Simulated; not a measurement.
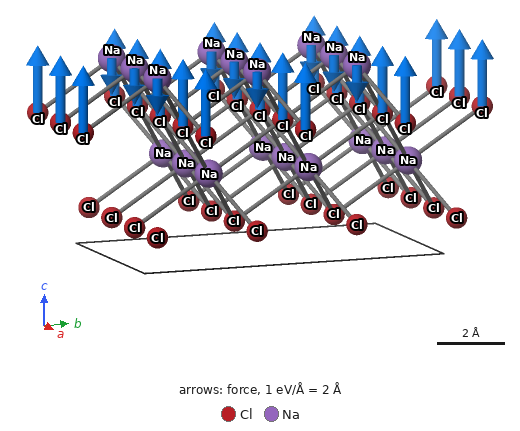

Starting geometry of a slab of composition NaCl (cut from the Fm-3m phase) with the computed forces as blue arrows. A ball-and-stick model of the cell of the calculation, outlined in the plane, without the vacuum (origin shifted), seen from a free direction.

Case: clean slab, lower planes held. The slab is the (1 1 1) face of NaCl. 18 atoms are held fixed.

Level of theory: DFT PBE+D3(BJ), scalar-relativistic, plane waves, PAW. Settings: plane-wave cutoff 420 eV; k-point mesh 2 × 2 × 1; occupations gaussian; smearing width 0.05 eV; no spin polarisation; dipole correction; atoms relaxed in a fixed cell; force threshold 0.03 eV/Å; at most 70 steps.

> Is this structure relaxed? If not, where do the atoms go?

It isn't relaxed: the largest force vector, on Cl atoms, is 1.02 eV/Å. The final displacements follow the starting forces only in part (cosine between the two patterns 0.73). The largest moves, 0.55 Å, are those of Cl atoms. By element the largest moves are Cl 0.55 Å, Na 0.14 Å. The cell stays as it was. Among the contacts that change: Cl–Na 2.788 → 3.138 Å, Cl–Na 2.788 → 2.574 Å. Bond angles that change, for instance: Na–Cl–Na 180.0° → 164.3°, Cl–Na–Cl 90.0° → 77.8°, Na–Cl–Na 90.0° → 77.8°. Over 4 geometry steps the energy falls by 2.028 eV per cell of the calculation. The largest force component left free by the constraints goes from 1 to 0.0028 eV/Å.

Cost: the PBE+D3(BJ) relaxation behind this (36 atoms in its input) needed 67 s of wall time on 4 threads of Intel Xeon Platinum 8488C (Sapphire Rapids), with a peak memory of 4.2 GiB. The command was `dft run input.yaml --threads 4 --pin off --max-ram 12288MiB --backend cpu --events-out ev --progress --plain --runs-dir out`. The host was shared, and the program was a development build.
